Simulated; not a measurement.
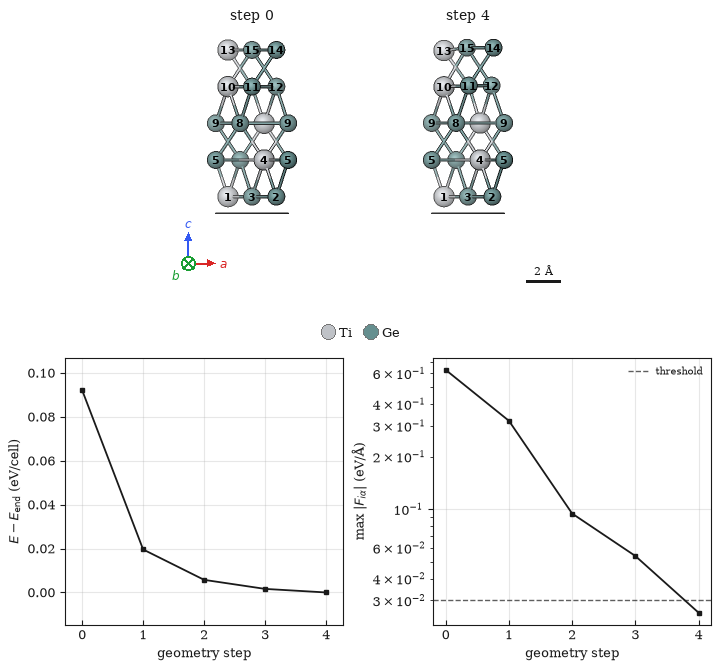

First and last geometry of a constrained relaxation of a slab of composition TiGe2 (cut from the Fddd phase), with the history of the run. Style: ball-and-stick. Shown: the cell of the calculation, outlined in the plane, without the vacuum (origin shifted), along the b axis.

Case: clean slab, lower half held. The slab is the (0 1 0) face of TiGe2. 6 atoms are held fixed.

Level of theory: DFT PBEsol, scalar-relativistic, plane waves, PAW.

Input
```yaml
crystal:
  lattice:
    - [4.9923952369, 0.0, 0.0]
    - [-2.4961976185, 4.2629633779, 0.0]
    - [0.0, 0.0, 25.7325299788]
  atoms:
    - { symbol: Ti, position: [0.0, 0.5, 0.3303211929] }
    - { symbol: Ge, position: [0.6683267701, 0.8366535402, 0.3303211929] }
    - { symbol: Ge, position: [0.3316732299, 0.1633464598, 0.3303211929] }
    - { symbol: Ti, position: [0.5, 0.0, 0.4151605965] }
    - { symbol: Ge, position: [0.8316732299, 0.6633464598, 0.4151605965] }
    - { symbol: Ge, position: [0.1683267701, 0.3366535402, 0.4151605965] }
    - { symbol: Ti, position: [0.5, 0.5, 0.5] }
    - { symbol: Ge, position: [0.1683267701, 0.8366535402, 0.5] }
    - { symbol: Ge, position: [0.8316732299, 0.1633464598, 0.5] }
    - { symbol: Ti, position: [0.0, 0.0, 0.5848394035] }
    - { symbol: Ge, position: [0.3316732299, 0.6633464598, 0.5848394035] }
    - { symbol: Ge, position: [0.6683267701, 0.3366535402, 0.5848394035] }
    - { symbol: Ti, position: [0.0, 0.5, 0.6696788071] }
    - { symbol: Ge, position: [0.6683267701, 0.8366535402, 0.6696788071] }
    - { symbol: Ge, position: [0.3316732299, 0.1633464598, 0.6696788071] }
basis:
  ecutwfc: 420
kpoints:
  mp_grid: { grid: [7, 7, 1] }
hamiltonian:
  xc: pbesol
scf:
  occupations: { method: gaussian, width: 0.1 }
output:
  forces: true
  eigenvalues: true
  write_density: true
  write_potential: true
  elf: true
  volumetric_format: npy
relax:
  adjacent_minimum: "off"
  f_tol: 0.03
  max_steps: 70
  constraints: [{ sites: [0, 1, 2, 3, 4, 5] }]
efield:
  axis: 3
  dipole_correction: true
  ramp_width: 0.04
```

Command:
```bash
dft run input.yaml --threads 2 --pin off --max-ram 5120MiB --backend cpu --events-out ev --progress --plain --runs-dir out
```

Question: Did the run converge, and what did it change?

Answer: It converged. After 4 geometry steps the energy has fallen by 92.2 meV per cell of the calculation. The largest force component left free by the constraints goes from 0.63 to 0.026 eV/Å. The largest moves, 0.16 Å, are those of Ge14 and Ge15. Ge15 goes at 30° to the normal (+c side). Largest moves by element: Ge 0.16 Å, Ti 0.03 Å. The cell stays as it was. Some distances before and after: Ge14–Ge15 2.858 → 2.997 Å, Ge14–Ge15 (another image) 2.858 → 2.724 Å, Ge11–Ge12 2.858 → 2.962 Å, Ti10–Ge14 2.609 → 2.700 Å.

```json
{"step": "0", "E − E(0), meV/atom": "0.00", "largest force component, eV/Å": "0.6282"}
{"step": "1", "E − E(0), meV/atom": "-4.84", "largest force component, eV/Å": "0.3209"}
{"step": "2", "E − E(0), meV/atom": "-5.76", "largest force component, eV/Å": "0.0944"}
{"step": "3", "E − E(0), meV/atom": "-6.04", "largest force component, eV/Å": "0.0539"}
{"step": "4", "E − E(0), meV/atom": "-6.14", "largest force component, eV/Å": "0.0255"}
```

Time and hardware: a run of the PBEsol relaxation behind this (15 atoms in its input) needed 3.3 min (wall time) on 2 threads of AMD EPYC 9R45 (Zen 5), with a peak memory of 1.8 GiB. The host was shared, and the program was a development build.
